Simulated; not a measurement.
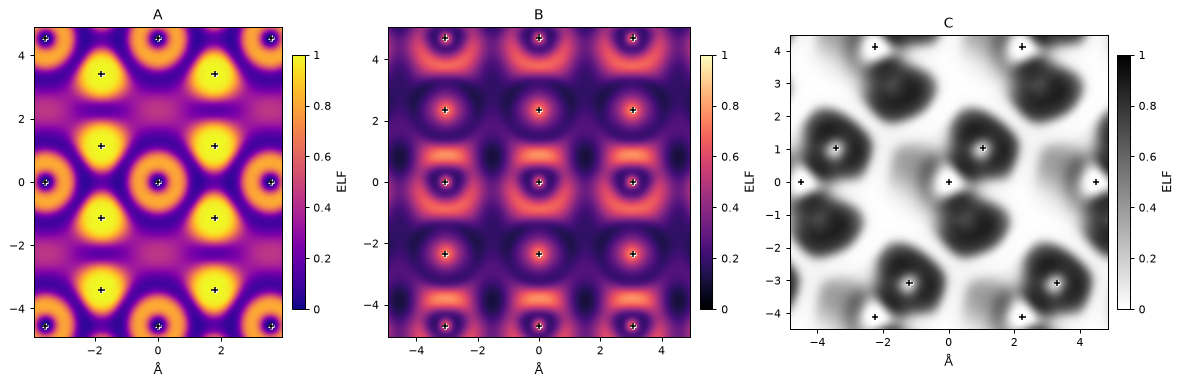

The electron localisation function of 3 systems, each on a plane through atoms (crosses mark nuclei in the plane).

Method: DFT r2SCAN, scalar-relativistic, plane waves, PAW.

System 1: SiNi, the (010) plane of the conventional cell. Space group Pmmn; computed pressure about −6 GPa in this cell; the program warned that a starting moment wasn't kept; spin-polarised, but the moments vanished.

System 2: ZrH2, the (010) plane of the conventional cell. Space group I4/mmm; changed on purpose from its base cell (volume × 1.06, shape and atoms relaxed); computed pressure about −7 GPa in this cell.

```
CELL_PARAMETERS angstrom
3.57675 0.00000 0.00000
0.00000 3.57675 0.00000
0.00000 0.00000 4.55187
ATOMIC_POSITIONS crystal
Zr 0.00000 0.00000 0.00000
Zr 0.50000 0.50000 0.50000
H 0.00000 0.50000 0.25000
H 0.50000 0.00000 0.75000
H 0.50000 0.00000 0.25000
H 0.00000 0.50000 0.75000
```

System 3: BeSO4, the (011) plane of the conventional cell. Space group I-4.

```xyz
12
Lattice="4.4928 0.0000 0.0000 0.0000 4.4928 0.0000 0.0000 0.0000 6.9151" Properties=species:S:1:pos:R:3 pbc="T T T"
Be    0.0000    2.2464    1.7288
Be    2.2464    0.0000    5.1863
S     0.0000    0.0000    0.0000
S     2.2464    2.2464    3.4576
O     3.8763    1.0491    0.8300
O     1.6299    3.2955    4.2875
O     1.0491    0.6165    6.0852
O     3.2955    2.8629    2.6276
O     0.6165    3.4438    0.8300
O     2.8629    1.1973    4.2875
O     1.1973    1.6299    2.6276
O     3.4438    3.8763    6.0852
```

Q: Match each panel to its system.

A: Panel A is system 2, ZrH2: the plane holds Zr and H. Zr–H (2.12 Å): the ELF climbs to about 1 towards the hydrogen. Panel B is system 1, SiNi: the plane holds Si and Ni. Si–Ni (2.36 Å): the ELF peaks at about 0.70 in the valence shell of Si, 0.9 Å from its nucleus, and is about 0.45 at the midpoint. Panel C is system 3, BeSO4: the plane holds S and O. S–O (1.47 Å): the ELF peaks at about 0.85 between the atoms, as expected for a shared but strongly polarised pair.

Wall-clock times: r2SCAN fixed-volume relaxation (3 atoms), 71 s on one thread of Arm Neoverse V1; r2SCAN cell relaxation (6 atoms), 2.6 min on one thread of Arm Neoverse V2; r2SCAN single point (4 atoms), 8.4 min on one thread of Arm Neoverse V2. Launch command: `dft run input.yaml --threads 1 --pin off --max-ram 2560MiB --backend cpu --events-out ev --progress --plain --runs-dir out`. Each time covers all that its run computed. The hosts were shared, and the program was a development build.
